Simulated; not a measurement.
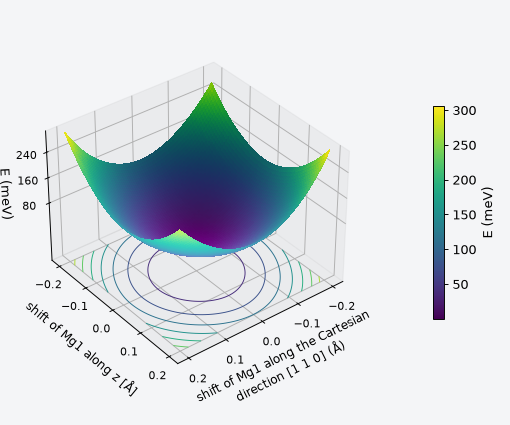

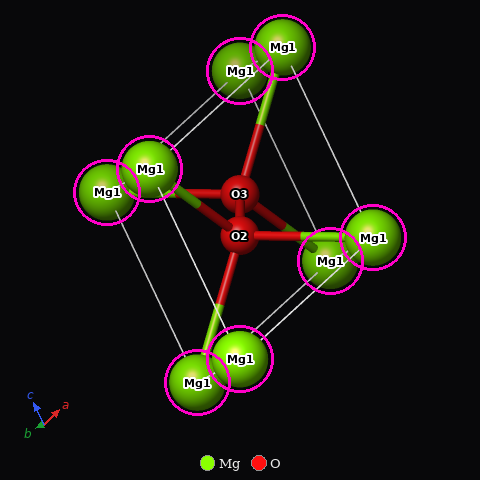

Energy landscape of MgO₂ (R-3m, No. 166; 3 atoms in the cell). Atom Mg1 is moved over a plane while all other atoms and the cell stay fixed (its periodic images move with it) (x along [1 0 0], y along [1 2 0], z along [0 0 1] of the conventional cell). Coordinates scanned: (1) shift of Mg1 along the Cartesian direction [1 1 0]; (2) shift of Mg1 along z. The grid has 5 × 5 points; 13 points were computed and 12 follow by symmetry. Points are written as (first, second). Energies: meV per cell, counted from the lowest grid point. The reference cell is the one listed in the database, not relaxed at this level. Theory: DFT LDA, scalar-relativistic, plane waves, PAW. Settings: cutoff 420 eV, k-mesh 12×12×12, fermi-dirac smearing 0.02 eV, no spin polarisation.

Drawn: a relief with its contours projected below. Between grid points the surface is interpolated. The second picture is the structure at the lowest point

### Summarise what can be read from the map.

The lowest grid point is at (0.0 Å, 0.0 Å). It is the only kind of minimum in the scanned range. The highest grid point, (−0.2 Å, 0.2 Å), lies 306 meV above the lowest. Near the minimum the well is nearly round, with a curvature of about 6.6 eV/Å².

The values on the grid:

| second ↓, first → | −0.2 | −0.1 | 0.0 | 0.1 | 0.2 |
| --- | --- | --- | --- | --- | --- |
| 0.2 | 306 | 164 | 122 | 160 | 270 |
| 0.1 | 189 | 68 | 31 | 66 | 171 |
| 0.0 | 143 | 35 | 0 | 35 | 143 |
| −0.1 | 171 | 66 | 31 | 68 | 189 |
| −0.2 | 270 | 160 | 122 | 164 | 306 |
